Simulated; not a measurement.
## Geometry relaxation of C

System: C (slab, 10 atoms in the cell).
Method: DFT PBE+D3(BJ), scalar-relativistic, plane waves, PAW, no spin polarisation.

The structure derives from a Materials Project entry. The input holds or restrains some coordinates. It belongs to a series of runs on one base structure; here: clean slab, lower half held.

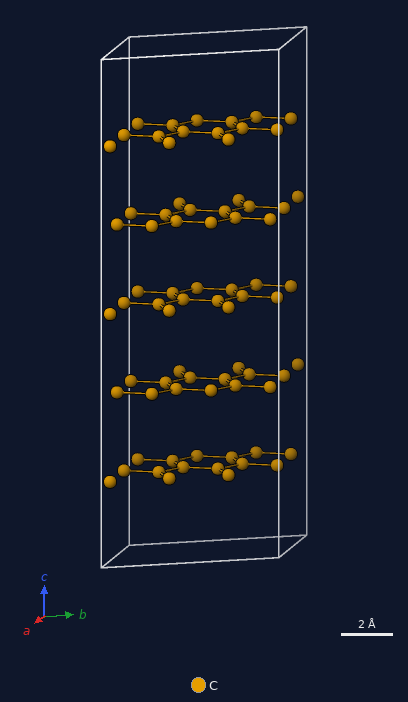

*The starting structure (ball-and-stick view of the 2 × 3 repeat of the cell, with the vacuum cut short, seen slightly off an axis). An atom can appear more than once, as a periodic image.*

Input
```yaml
crystal:
  lattice:
    - [2.4655379961, 0.0, 0.0]
    - [-1.2327689981, 2.1341461166, 0.0]
    - [0.0, 0.0, 30.5979673684]
  atoms:
    - { symbol: C, position: [0.0833101797, 0.1666203594, 0.2777962306] }
    - { symbol: C, position: [0.4166898203, 0.8333796406, 0.2777962306] }
    - { symbol: C, position: [0.5833101797, 0.1666203594, 0.3888994595] }
    - { symbol: C, position: [0.9166898203, 0.8333796406, 0.3888994595] }
    - { symbol: C, position: [0.0833101797, 0.1666203594, 0.5] }
    - { symbol: C, position: [0.4166898203, 0.8333796406, 0.5] }
    - { symbol: C, position: [0.5833101797, 0.1666203594, 0.6111032288] }
    - { symbol: C, position: [0.9166898203, 0.8333796406, 0.6111032288] }
    - { symbol: C, position: [0.0833101797, 0.1666203594, 0.7222037694] }
    - { symbol: C, position: [0.4166898203, 0.8333796406, 0.7222037694] }
basis:
  ecutwfc: 420
kpoints:
  mp_grid: { grid: [12, 12, 1] }
hamiltonian:
  xc: pbe
  dispersion: d3bj
scf:
  occupations: { method: gaussian, width: 0.1 }
output:
  forces: true
  eigenvalues: true
relax:
  adjacent_minimum: "off"
  f_tol: 0.03
  max_steps: 70
  constraints: [{ sites: [0, 1, 2, 3] }]
efield:
  axis: 3
  dipole_correction: true
  ramp_width: 0.04
```

Machine: 1 thread of Intel Xeon @ 2.50GHz (Skylake/Cascade Lake), 189 GiB of memory available, shared host.

Launched with:
```bash
dft run input.yaml --threads 1 --pin off --max-ram 2560MiB --backend cpu --events-out ev --progress --plain --runs-dir out
```

What the program printed
```
Engine: dft, x86_64-unknown-linux-gnu
Pseudopotentials: kind: paw
Pseudopotential: C, paw, valence charge 4, recommended cutoff 420 eV (normal), C.paw
Functional definition: PBE
  parameter kappa = 0.804
  parameter beta = 0.06672455060314922
  exchange = pbe_x(kappa = kappa, mu = beta*pi^2/3)
  correlation = pbe_c(beta = beta)
Crystal: 10 atoms, lattice volume = 161.001 Å³
Basis set: ecut = 420 eV, 3049 PW (Γ), exchange–correlation on 36×36×432 points (8 copies of the dense FFT grid, shifted against one another)
Bands: 30, of which v1, the nominal top of the filled ones, is band 20 counted from 1 (19 counted from 0)
Symmetry: 4 space group operations
k-points: 43 of 144
Non-local potential: C, projectors of the file, l = 0: 2, l = 1: 2, l = 2: 1
PAW form: soft (Blöchl's): semilocal exchange-correlation on the pseudo side does not see the compensation charge
PAW one-centre angular grid: C, 110 points (default); XC on 64 Gauss nodes
Initial density: superposition of atomic densities (neutral atoms: chi_scale 0, normalization atom), corrected by the library's trained network
Initial wavefunctions: pseudopotential atomic-orbital guess
Functional: x = pbe(κ = 0.804, μ = 0.2195149727645171), c = pbe(β = 0.06672455060314922)
SCF iter   1: F=—  HF=-2510.705232 eV  |F-HF|=—  |Δ(HF+E_count)|=         —  Δρ=2.14e-3  dr2=7.51e-3  ethr=1.77e-3  p=0.000 e·Å  D=5.49e-7 V/Å  ΔV_dip=-0.00 eV  dr2_dipole=6.97e-9  V_vac-E_F(+/−)=4.47/4.47 eV  ⟨swp⟩=11.4  Hψ=8007  notcnv=0  defer=7
efield: sawtooth ramp at fractional position 0.9800 (placed from the atoms, in the widest stretch of the axis that holds none; the zero of the levels goes with the place), width 0.0400; the density the first Hamiltonian is built on has a dipole p = 0.000 e·Å; the dipole correction subtracts the counter field D = 5.49e-7 V/Å, which shifts the + side's vacuum level by -0.00 eV against the − side's; the planar-averaged density in the ramp window peaks in size at 1.8e-5 e/Å³
preconditioner: auto → LDOS  [metal: Δε(μ)=0.114 eV  Ē_g=15.291 eV  σ=0.100 eV  W_gap=0.46  n_scr=20 (ndim 8)  ℏωp=18.5 eV  f_vac=0.444  D(μ)=0.44/eV (n_scr^D=6)  β→1.0]
SCF iter   2: F=—  HF=-2510.707905 eV  |F-HF|=—  |Δ(HF+E_count)|=   2.67e-3  Δρ=7.14e-4  dr2=2.50e-3  ethr=1.88e-5  p=0.000 e·Å  D=3.21e-5 V/Å  ΔV_dip=-0.00 eV  dr2_dipole=4.01e-8  V_vac-E_F(+/−)=4.20/4.20 eV  ⟨swp⟩=2.6  Hψ=2678  notcnv=0  defer=120
SCF iter   3: F=—  HF=-2510.707338 eV  |F-HF|=—  |Δ(HF+E_count)|=   5.67e-4  Δρ=3.20e-4  dr2=6.69e-4  ethr=6.26e-6  p=-0.000 e·Å  D=-1.40e-5 V/Å  ΔV_dip=0.00 eV  dr2_dipole=1.37e-9  V_vac-E_F(+/−)=4.30/4.30 eV  ⟨swp⟩=2.4  Hψ=2119  notcnv=0  defer=117
SCF iter   4: F=—  HF=-2510.707203 eV  |F-HF|=—  |Δ(HF+E_count)|=   1.35e-4  Δρ=8.10e-5  dr2=1.82e-5  ethr=1.67e-6  p=-0.000 e·Å  D=-3.38e-6 V/Å  ΔV_dip=0.00 eV  dr2_dipole=6.15e-13  V_vac-E_F(+/−)=4.28/4.28 eV  ⟨swp⟩=2.1  Hψ=1563  notcnv=0  defer=117
iter 5 did not close the SCF: its close was put off for the readings that it lacked (scf_convergence_deferred on its scf_iter line)
SCF iter   5: F=-2510.707210 eV  HF=-2510.707211 eV  |F-HF|=3.73e-7  |Δ(HF+E_count)|=   8.07e-6  Δρ=1.01e-5  dr2=7.79e-7  ethr=4.56e-8  p=0.000 e·Å  D=6.55e-7 V/Å  ΔV_dip=-0.00 eV  dr2_dipole=6.32e-11  V_vac-E_F(+/−)=4.28/4.28 eV  ⟨swp⟩=2.3  Hψ=1986  notcnv=0  defer=117
SCF iter   6: F=-2510.707211 eV  HF=-2510.707211 eV  |F-HF|=5.24e-8  |Δ(HF+E_count)|=   1.80e-7  Δρ=3.37e-6  dr2=2.04e-8  ethr=1.95e-9  p=-0.000 e·Å  D=-5.18e-7 V/Å  ΔV_dip=0.00 eV  dr2_dipole=1.88e-12  V_vac-E_F(+/−)=4.27/4.27 eV  ⟨swp⟩=24.3  Hψ=8262  notcnv=0
the search or the solves at the SCF's close seem to have found levels that the self-consistency loop had missed (the run counts 1). By its estimate they hold under 1e-12 electrons; where the run keeps them, the occupations were computed again with them
SCF 1 converged in 6 iterations: F = -2510.707211 eV  dr2 = 2.04e-8
  greatest PAW one-centre occupation: 0.673 electrons in one spin orbital (limit 2), on the C atom at site 5 (counted from 0), in its partial waves of l = 0
relax step   1: F+E_penalty+E_count = -2510.70721107 eV  Δ(F+E_penalty+E_count) = +0.000e0 eV  max|allowed force component| = 2.254e-3 eV/Å  Δτ_max = 0.0000 Å  (6 SCF iters, dr2 threshold 2.25e-5 eV, accepted)
Initial density: handed on by an earlier stage of this run
Initial wavefunctions: those handed on with the density
iter 1 solved again at ethr=4.98e-11 eV; its pass at ethr=3.10e-3 eV (dr2=1.99e-8 eV) is discarded
SCF iter   1: F=—  HF=-2510.707157 eV  |F-HF|=—  |Δ(HF+E_count)|=         —  Δρ=3.46e-6  dr2=2.03e-8  ethr=4.98e-11  p=-0.000 e·Å  D=-5.18e-7 V/Å  ΔV_dip=0.00 eV  dr2_dipole=1.85e-12  V_vac-E_F(+/−)=4.27/4.27 eV  ⟨swp⟩=1.1  Hψ=3618  notcnv=0
efield: sawtooth ramp at fractional position 0.9800 (handed on by an earlier solve), width 0.0400; the density the first Hamiltonian is built on has a dipole p = -0.000 e·Å; the dipole correction subtracts the counter field D = -5.18e-7 V/Å, which shifts the + side's vacuum level by +0.00 eV against the − side's; the planar-averaged density in the ramp window peaks in size at 7.7e-8 e/Å³
preconditioner: auto → LDOS  [metal: Δε(μ)=0.111 eV  Ē_g=15.271 eV  σ=0.100 eV  W_gap=0.45  n_scr=20 (ndim 8)  ℏωp=18.5 eV  f_vac=0.443  D(μ)=0.43/eV (n_scr^D=6)  β→1.0]
iter 2 did not close the SCF: its close was put off until two iterations running show no level that it waits for move by more than its bar (scf_convergence_deferred on its scf_iter line)
SCF iter   2: F=-2510.707211 eV  HF=-2510.707211 eV  |F-HF|=1.00e-8  |Δ(HF+E_count)|=   5.44e-5  Δρ=1.71e-6  dr2=1.50e-8  ethr=4.98e-11  p=0.000 e·Å  D=1.41e-7 V/Å  ΔV_dip=-0.00 eV  dr2_dipole=4.24e-13  V_vac-E_F(+/−)=4.28/4.28 eV  ⟨swp⟩=11.4  Hψ=6213  notcnv=0
iter 3 did not close the SCF: its close was put off until two iterations running show no level that it waits for move by more than its bar (scf_convergence_deferred on its scf_iter line)
SCF iter   3: F=-2510.707211 eV  HF=-2510.707211 eV  |F-HF|=6.28e-10  |Δ(HF+E_count)|=  8.92e-10  Δρ=4.42e-7  dr2=6.23e-10  ethr=3.75e-11  p=-0.000 e·Å  D=-3.87e-7 V/Å  ΔV_dip=0.00 eV  dr2_dipole=3.64e-15  V_vac-E_F(+/−)=4.28/4.28 eV  ⟨swp⟩=3.3  Hψ=4425  notcnv=0
SCF iter   4: F=-2510.707211 eV  HF=-2510.707211 eV  |F-HF|=2.19e-10  |Δ(HF+E_count)|=  8.04e-10  Δρ=1.32e-7  dr2=1.73e-11  ethr=1.56e-12  p=-0.000 e·Å  D=-2.40e-7 V/Å  ΔV_dip=0.00 eV  dr2_dipole=6.62e-15  V_vac-E_F(+/−)=4.28/4.28 eV  ⟨swp⟩=2.6  Hψ=3642  notcnv=0
SCF 2 converged in 4 iterations: F = -2510.707211 eV  dr2 = 1.73e-11
relax step   2: F+E_penalty+E_count = -2510.70721108 eV  Δ(F+E_penalty+E_count) = -7.065e-9 eV  max|allowed force component| = 2.247e-3 eV/Å  Δτ_max = 0.0000 Å  (4 SCF iters, accepted)
```

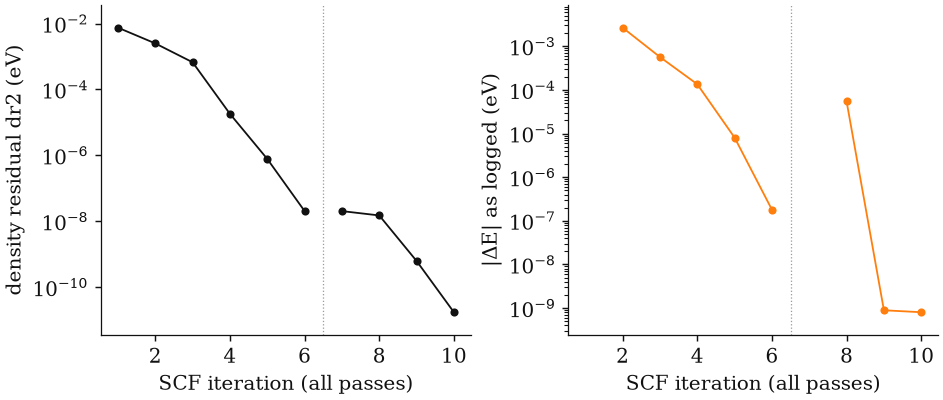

*Convergence of the self-consistent field: density residual dr2 and size of the energy change against the SCF iteration. The dotted lines part the SCF passes of the relaxation: geometry steps, rejected trials and re-solves on a re-selected basis.*

The passes take 6 and 4 iterations.

```
SCF converged after 4 iterations
Free energy (F): -2510.707211 eV
Harris-Foulkes:  -2510.707211 eV  (|F-HF|=2.19e-10)
Internal energy: -2510.705039 eV  (E = F + TS)
E sigma→0 (E₀):  -2510.706125 eV
Entropy (-TS):   -0.002172 eV (-0.217 meV/atom)
Fermi energy:    1.903097 eV
Dipole field:    D = -0.000000 V/Å  (p = -0.000000 e·Å, saw-weighted, corrected)
Work function:   Φ+ = 4.2751 eV   Φ− = 4.2751 eV
Levels:          The Fermi level and band energies are counted from a zero that moves with the ramp; work functions are not
--- Per-component energies (eV) ---
  E_band       = -289.246805
  E_kinetic    = 909.262554
  E_local      = -30469.764978  (includes V_loc(G=0)·N_el)
  E_nonlocal   = 273.047551
  E_hartree    = 14830.328494
  E_xc         = -480.075794
  E_vxc        = -594.397734  (∫ρ·V_xc dr)
  E_paw        = -993.453356  (= ΣΔE_a)
  E_vpaw       = -68.051355  (= ΣTr[D̂ρ^β])
  E_aug_tail   = 0.000074  (compensation charges beyond the density's cutoff)
  E_efield     = 0.000000  (sawtooth field / dipole correction)
  E_vefield    = 0.000000  (∫n·V_field dr)
  E_ewald      = 13421.345618
  E_disp       = -1.395201  (pairwise vdW)
  E_smearing   = -0.002172  (= −TS)
  E_closure    = -0.000000  (closes the sum)
  Σ components = -2510.707211   (vs F -2510.707211, Δ=0.00e0)
--- Forces (eV/Å), atoms counted from 1 ---
  atom   1  C     -0.00000000     0.00224833     0.00078978
  atom   2  C      0.00000000    -0.00224833     0.00078978
  atom   3  C     -0.00000000     0.00154035     0.00042817
  atom   4  C      0.00000000    -0.00154035     0.00042817
  atom   5  C     -0.00000000     0.00105132     0.00001260
  atom   6  C      0.00000000    -0.00105132     0.00001260
  atom   7  C     -0.00000000     0.00153999    -0.00045367
  atom   8  C      0.00000000    -0.00153999    -0.00045367
  atom   9  C     -0.00000000     0.00224738    -0.00077688
  atom  10  C      0.00000000    -0.00224738    -0.00077688
  max |Σ_I F_I| component: 1.74e-8 eV/Å
--- Band table (eV; the first three rows and the last of 43) ---
  k-point 0: bands = ["-17.7258", "-17.6800", "-17.6139", "-17.5443", "-17.4909", "-6.4599", "-6.1621", "-5.7272", "-5.2536", "-4.8742", "-1.1353", "-1.1333", "-1.1246", "-1.1225", "-1.1222", "-1.1145", "-1.1140", "-1.1105", "-1.1068", "-1.1053", "5.4384", "5.5011", "6.3566", "6.7794", "7.1699", "8.1476", "8.4987", "9.8675", "10.2207", "10.2336"]
  k-point 1: bands = ["-17.5605", "-17.5152", "-17.4498", "-17.3808", "-17.3280", "-6.2596", "-5.9634", "-5.5310", "-5.0604", "-4.6836", "-1.7775", "-1.7761", "-1.7686", "-1.7605", "-1.7536", "-1.4761", "-1.4736", "-1.4644", "-1.4532", "-1.4441", "5.6594", "5.7226", "6.5746", "6.9901", "7.3862", "8.3506", "8.7101", "10.0353", "10.2777", "10.3127"]
  k-point 2: bands = ["-17.0664", "-17.0225", "-16.9591", "-16.8922", "-16.8409", "-5.6632", "-5.3720", "-4.9477", "-4.4865", "-4.1180", "-3.4284", "-3.4223", "-3.4096", "-3.3944", "-3.3822", "-2.2736", "-2.2700", "-2.2602", "-2.2479", "-2.2378", "6.3213", "6.3865", "7.2253", "7.6262", "8.0324", "8.9559", "9.3338", "10.1802", "10.1961", "10.2436"]
  k-point 42: bands = ["-13.4112", "-13.3788", "-13.3312", "-13.2805", "-13.2414", "-8.6723", "-8.6511", "-8.6185", "-8.5827", "-8.5546", "-7.0870", "-7.0727", "-7.0497", "-7.0236", "-7.0028", "-1.3780", "-1.1559", "-0.8400", "-0.5083", "-0.2536", "4.2685", "4.4555", "4.7223", "5.0031", "5.2190", "11.2681", "11.3079", "11.6961", "12.1963", "12.5365"]
--- Relaxed structure (2 steps of the walk, 2 accepted, 0 SCFs on fresh bases) ---
  F+E_penalty+E_count = -2510.70721108 eV   max|allowed force component| = 2.247e-3 eV/Å
  atoms:
    - { symbol: C, position: [0.0833101797, 0.16662035940000003, 0.2777962306] }
    - { symbol: C, position: [0.4166898203000001, 0.8333796406000001, 0.2777962306] }
    - { symbol: C, position: [0.5833101797, 0.16662035940000003, 0.3888994595] }
    - { symbol: C, position: [0.9166898203, 0.8333796406000001, 0.3888994595] }
    - { symbol: C, position: [0.0833101797, 0.16662035940000003, 0.5] }
    - { symbol: C, position: [0.4166898203000001, 0.8333796406000001, 0.5] }
    - { symbol: C, position: [0.5833101797, 0.16662035940000003, 0.6111032288] }
    - { symbol: C, position: [0.9166898203, 0.8333796406000001, 0.6111032288] }
    - { symbol: C, position: [0.0833101797, 0.16662035940000003, 0.7222037694000001] }
    - { symbol: C, position: [0.4166898203000001, 0.8333796406000001, 0.7222037694000001] }
```

Trajectory as extended XYZ (Å, eV, eV/Å), 2 frames, from step=1 to step=2
```
10
Lattice="2.4655 0.0000 0.0000 -1.2328 2.1341 0.0000 0.0000 0.0000 30.5980" Properties=species:S:1:pos:R:3:forces:R:3 step=1 energy=-2510.70721
C     0.0000    0.3556    8.5000    0.0000   0.0023   0.0008
C     0.0000    1.7786    8.5000    0.0000  -0.0023   0.0008
C     1.2328    0.3556   11.8995    0.0000   0.0015   0.0004
C     1.2328    1.7786   11.8995    0.0000  -0.0015   0.0004
C     0.0000    0.3556   15.2990    0.0000   0.0011   0.0000
C     0.0000    1.7786   15.2990    0.0000  -0.0011   0.0000
C     1.2328    0.3556   18.6985    0.0000   0.0015  -0.0004
C     1.2328    1.7786   18.6985    0.0000  -0.0015  -0.0004
C     0.0000    0.3556   22.0980    0.0000   0.0023  -0.0008
C     0.0000    1.7786   22.0980    0.0000  -0.0023  -0.0008
10
Lattice="2.4655 0.0000 0.0000 -1.2328 2.1341 0.0000 0.0000 0.0000 30.5980" Properties=species:S:1:pos:R:3:forces:R:3 step=2 energy=-2510.70721
C     0.0000    0.3556    8.5000    0.0000   0.0022   0.0008
C     0.0000    1.7786    8.5000    0.0000  -0.0022   0.0008
C     1.2328    0.3556   11.8995    0.0000   0.0015   0.0004
C     1.2328    1.7786   11.8995    0.0000  -0.0015   0.0004
C     0.0000    0.3556   15.2990    0.0000   0.0011   0.0000
C     0.0000    1.7786   15.2990    0.0000  -0.0011   0.0000
C     1.2328    0.3556   18.6985    0.0000   0.0015  -0.0005
C     1.2328    1.7786   18.6985    0.0000  -0.0015  -0.0005
C     0.0000    0.3556   22.0980    0.0000   0.0022  -0.0008
C     0.0000    1.7786   22.0980    0.0000  -0.0022  -0.0008
```

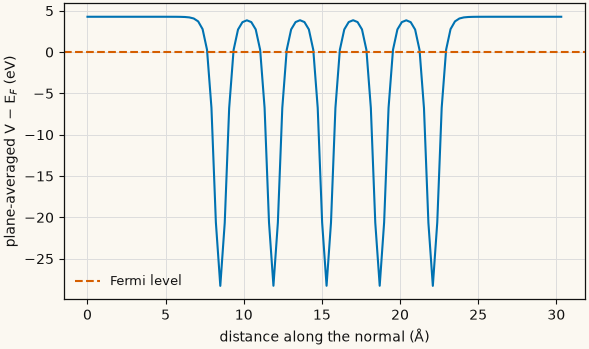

*Plane average of the electrostatic potential energy of an electron across the cell, from the Fermi level.*

The vacuum level lies 4.28 eV above the Fermi level.

Results in brief

| quantity | value |
| --- | --- |
| outcome | converged under the restraints of the input |
| electrons treated | 40 |
| free energy | −2510.7072 eV |
| work function, top face | 4.28 eV |
| work function, bottom face | 4.28 eV |
| Fermi energy | 1.903 eV |
| gap on the k-point mesh | none (metallic) |
| final volume | 161.00 Å³ |
| work function (upper face) | 4.28 eV |
| largest force (length of the vector) at the end, held atoms and coordinates included | 0.002 eV/Å |
| wall time | 89 s |
| peak memory | 0.47 GiB |
